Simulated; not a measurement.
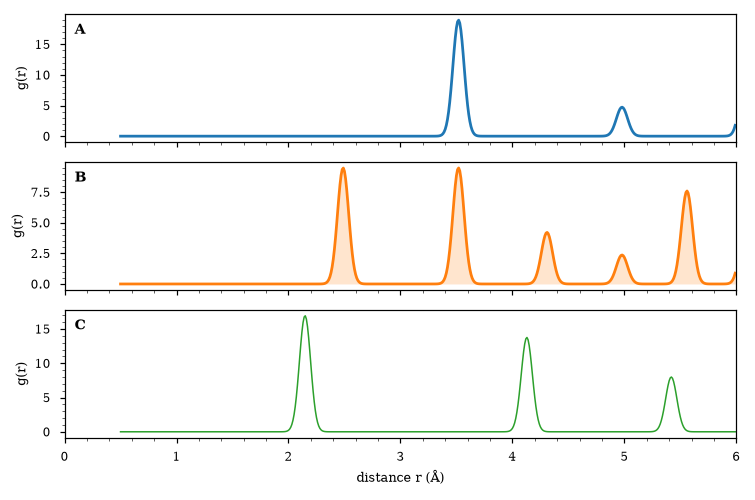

Calculated partial radial distribution functions of ZrO₂, each distance broadened by a Gaussian of σ = 0.05 Å. It is based on the geometry relaxed (final pressure about 20 GPa) with DFT, PAW plane waves, r2scan.

```xyz
12
Lattice="4.9759 0.0000 0.0000 0.0000 4.9759 0.0000 0.0000 0.0000 4.9759" Properties=species:S:1:pos:R:3 pbc="T T T"
Zr    0.0000    0.0000    0.0000
O     1.2440    3.7319    3.7319
O     1.2440    1.2440    3.7319
Zr    0.0000    2.4879    2.4879
O     1.2440    1.2440    1.2440
O     1.2440    3.7319    1.2440
Zr    2.4879    0.0000    2.4879
O     3.7319    3.7319    1.2440
O     3.7319    1.2440    1.2440
Zr    2.4879    2.4879    0.0000
O     3.7319    1.2440    3.7319
O     3.7319    3.7319    3.7319
```

The panels are unlabelled. Name the pair for each.

panel A is Zr–Zr (first distance 3.52 Å); panel B is O–O (first distance 2.49 Å); panel C is Zr–O (first distance 2.15 Å).

Tabulate the first and second shells, merging distances less than 0.12 Å apart and averaging over sites.

| pair | first shell (Å) | neighbours in it | second shell (Å) | neighbours in the second |
| --- | --- | --- | --- | --- |
| Zr–Zr | 3.52 | 12 Zr per Zr | 4.98 | 6 |
| O–O | 2.49 | 6 O per O | 3.52 | 12 |
| Zr–O | 2.15 | 8 O per Zr | 4.13 | 24 |

Time and hardware: the run behind this (3 atoms in its input) took 18 s of wall time on 2 threads of Arm Neoverse V2. Launch command: `dft run input.yaml --threads 2 --pin off --max-ram 3584MiB --backend cpu --events-out ev --progress --plain --runs-dir out`. The host was shared, so the time is rough. The program was a development build.
